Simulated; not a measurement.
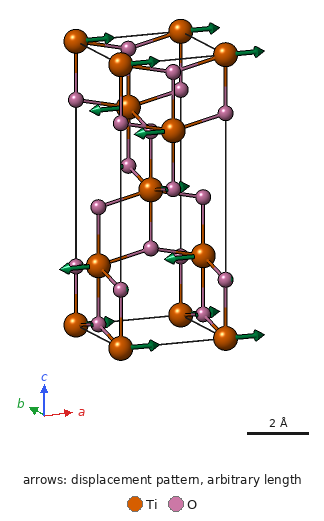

The lowest optical mode of a crystal of TiO₂, space group I4₁/amd (No. 141), at the zone centre. The green arrows give the relative displacements of the atoms. Style: ball-and-stick. Shown: the conventional cell (2 times the calculation's cell), slightly off an axis. Lengths and directions refer to the drawn axes.

Level of theory: DFT PBE, scalar-relativistic, plane waves, PAW.

Input file:
```yaml
crystal:
  lattice:
    - [-1.8994233971, 1.8994233971, 4.8502125268]
    - [1.8994233971, -1.8994233971, 4.8502125268]
    - [1.8994233971, 1.8994233971, -4.8502125268]
  atoms:
    - { symbol: Ti, position: [0.0, 0.0, 0.0] }
    - { symbol: Ti, position: [0.75, 0.25, 0.5] }
    - { symbol: O, position: [0.2064568314, 0.2064568314, 0.0] }
    - { symbol: O, position: [0.9564568314, 0.4564568314, 0.5] }
    - { symbol: O, position: [0.5435431686, 0.0435431686, 0.5] }
    - { symbol: O, position: [0.7935431686, 0.7935431686, 0.0] }
basis:
  ecutwfc: 420
kpoints:
  mp_grid: { grid: [10, 10, 10] }
hamiltonian:
  xc: pbe
scf:
  occupations: { method: fixed }
output:
  eigenvalues: true
phonons:
  method: dfpt
  dielectric: true
  rigid_motions: translations
  eigenvectors: true
```

Run as
```bash
dft run input.yaml --threads 1 --pin off --max-ram 2560MiB --backend cpu --events-out ev --progress --plain --runs-dir out
```

Frequencies are those without the non-analytic (LO–TO) term.

**Is this crystal at a minimum with respect to the drawn distortion?**

Yes: this softest mode has a real frequency, and so have all others here. That speaks for this wave vector alone: the rest of the zone wasn't checked in this run. This is the E_g mode (doubly degenerate; one member of the set is drawn) at 111 cm⁻¹, the lowest optical level, Raman-active by symmetry. All motion is along a; atoms of one kind move against one another, with no net shift of any sublattice; it stretches the shortest O–Ti bonds (1.95 Å).
